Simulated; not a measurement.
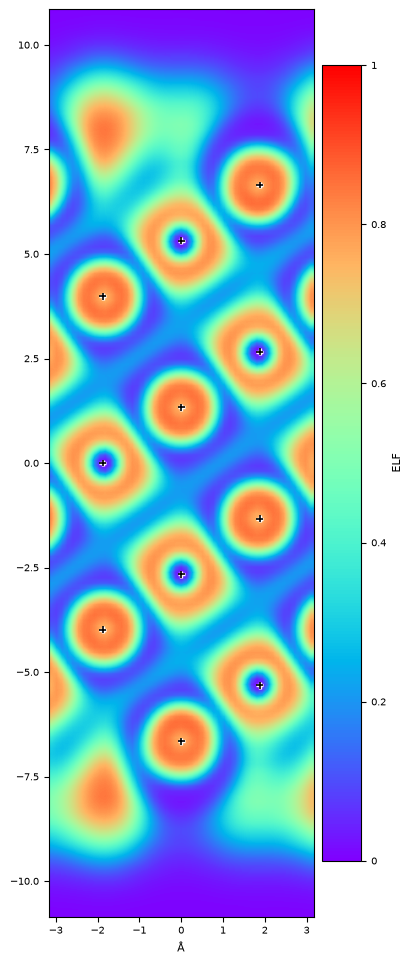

The ELF on a plane through atoms (crosses mark nuclei in the plane).

All numbers below come from DFT PBEsol, scalar-relativistic, plane waves, PAW.

Candidates:
A. PtSeS, a = 3.67 Å, b = 3.67 Å, c = 4.76 Å, α = 90.00°, β = 90.00°, γ = 120.00°. Space group P3m1; a cell that goes back to a database of computed crystals (as listed there, or changed since), not necessarily the ambient phase.
B. Be (cell with a defect), a = 6.11 Å, b = 6.11 Å, c = 6.11 Å, α = 80.41°, β = 70.53°, γ = 60.00°. 
C. Hf₆C₅ (slab), a = 3.26 Å, b = 3.26 Å, c = 28.30 Å, α = 90.00°, β = 90.00°, γ = 120.00°. Not relaxed (largest force 1.6 eV/Å).

### Which candidate gave the map?

Candidate C: Hf₆C₅ on the (110) plane of the calculation cell, a cut from vacuum to vacuum, which holds Hf and C. Hf–C (2.30 Å): the ELF peaks at about 0.80 in the valence shell of C, 0.7 Å from its nucleus, and is about 0.25 at the midpoint (no shared electron pair shows on this line).

Run times: 3 timed runs behind this (inputs of 3 to 23 atoms) took 42 to 60 s of wall time each, on 1 to 4 threads of Intel Xeon 6975P-C (Granite Rapids) or Intel Xeon Platinum 8259CL (Skylake/Cascade Lake). The hosts were shared, and the program was a development build.
